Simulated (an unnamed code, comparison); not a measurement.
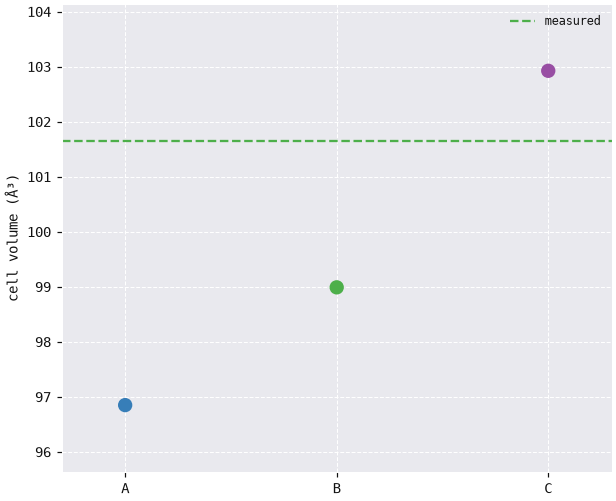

The figure shows the volume of the conventional cell by several levels of theory beside the measured value for LaC₂ (tetragonal CaC2-type), space group I4/mmm (No. 139). The labels are replaced by letters. In alphabetical order the cases are: LDA; PBEsol; r2SCAN.

How it was computed, with the unnamed code: density functional and related methods for the ideal system with static nuclei, beside a published experiment.

The measurement: powder XRD, Cu K alpha1; impurity phase in La2C3 sample.

**Which letter stands for which level of theory?**

A: LDA (96.9 Å³); B: PBEsol (99.0 Å³); C: r2SCAN (102.9 Å³).

Caveats: about the measurement: minority impurity phase (under 15%) in La2C3 sample, from weak reflections; about the measurement and the calculation: same conventional tetragonal cell with two formula units.

Notes kept with the whole set of runs made for this paper; some concern runs or levels that aren't shown here:
- Cells, moduli and phonons were computed without spin-orbit coupling.
- The crystal is metallic or has a gap under 0.25 eV in these runs, so it is treated with smearing and without the long-range dipole term; phonons and elastic constants depend on mesh and smearing, which were not converged separately.
- The runs used are flagged as follows: more bands were taken in during the run (LDA elastic on 16×16×16, r2SCAN elastic on 16×16×16).
- The levels differ in their occupations: smearing of 0.15 eV for LDA, PBEsol, r2SCAN; smearing of 0.1 eV for PBEsol, r2SCAN.
- Plain PBE (with or without D3, U or spin-orbit coupling) is not among the levels shown.

Wall-clock times with 3 atoms in the input, where recorded: PBEsol cell relaxation, 54 s on one thread; LDA cell relaxation, 76 s on one thread; r2SCAN cell relaxation, 98 s on 2 threads; LDA elastic-constant run, 10 min on one thread; PBEsol elastic-constant run, 11 min on one thread; r2SCAN elastic-constant run, 19 min on 2 threads. They ran on AMD EPYC 7R43 (Zen 3) or Arm Neoverse V1 (where recorded). Each time covers all that its run computed. Some hosts were shared, so the times are rough. The unnamed code was a development build.
